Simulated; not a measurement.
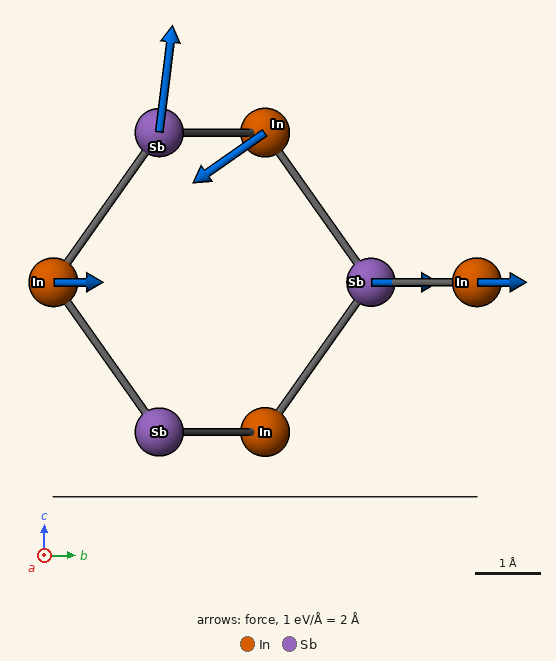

Starting geometry of a slab of composition InSb (cut from the F-43m phase) with the computed forces as blue arrows. The picture is a ball-and-stick view of the cell of the calculation, outlined in the plane, without the vacuum, seen along the a axis.

Case: clean slab, lower planes held. The slab is the (1 1 0) face of InSb. 4 atoms are held fixed.

Theory: DFT PBE+D3(BJ), scalar-relativistic, plane waves, PAW.

The input:
```yaml
crystal:
  lattice:
    - [9.2586444668, 0.0, 0.0]
    - [0.0, 6.5468502871, 0.0]
    - [0.0, 0.0, 20.6293222334]
  atoms:
    - { symbol: In, position: [0.25, 0.5, 0.3877975199] }
    - { symbol: In, position: [0.75, 0.5, 0.3877975199] }
    - { symbol: Sb, position: [0.5, 0.25, 0.3877975199] }
    - { symbol: Sb, position: [0.0, 0.25, 0.3877975199] }
    - { symbol: In, position: [0.5, 0.0, 0.5] }
    - { symbol: In, position: [0.0, 0.0, 0.5] }
    - { symbol: Sb, position: [0.75, 0.75, 0.5] }
    - { symbol: Sb, position: [0.25, 0.75, 0.5] }
    - { symbol: In, position: [0.75, 0.5, 0.6122024801] }
    - { symbol: In, position: [0.25, 0.5, 0.6122024801] }
    - { symbol: Sb, position: [0.0, 0.25, 0.6122024801] }
    - { symbol: Sb, position: [0.5, 0.25, 0.6122024801] }
basis:
  ecutwfc: 420
kpoints:
  mp_grid: { grid: [2, 3, 1] }
hamiltonian:
  xc: pbe
  dispersion: d3bj
scf:
  occupations: { method: gaussian, width: 0.1 }
output:
  forces: true
  eigenvalues: true
  write_density: true
  write_potential: true
  elf: true
  volumetric_format: npy
relax:
  adjacent_minimum: "off"
  f_tol: 0.03
  max_steps: 70
  constraints: [{ sites: [0, 1, 2, 3] }]
efield:
  axis: 3
  dipole_correction: true
  ramp_width: 0.04
```

Launched with:
```bash
dft run input.yaml --threads 4 --pin off --max-ram 10240MiB --backend cpu --events-out ev --progress --plain --runs-dir out
```

> What follows when this structure is relaxed?

It isn't relaxed: the largest force vector, on Sb atoms, is 0.84 eV/Å. The final displacements follow the starting forces only in part (cosine between the two patterns 0.74). After 6 geometry steps the energy has fallen by 1.545 eV per cell of the calculation. Largest force component left free by the constraints: 0.84 eV/Å at the start, 0.018 eV/Å at the end. The largest moves, 0.63 Å, are those of In9 and In10. In10 goes along the normal (−c). By element the largest moves are In 0.63 Å, Sb 0.53 Å. The cell doesn't change. Among the contacts that change: In1–Sb8 2.835 → 2.932 Å, In5–Sb7 2.835 → 2.903 Å, Sb7–In9 2.835 → 2.867 Å, Sb3–In5 2.835 → 2.864 Å. Among the angles between lasting bonds that change: In5–Sb12–In9 109.5° → 85.7°, In1–Sb8–In10 109.5° → 87.3°, Sb3–In5–Sb7 109.5° → 93.1°.

Cost: a run of the PBE+D3(BJ) relaxation behind this (12 atoms in its input) took 1.8 min of wall time on 4 threads of Arm Neoverse V2, with a peak memory of 2.2 GiB. The host was shared, and the program was a development build.
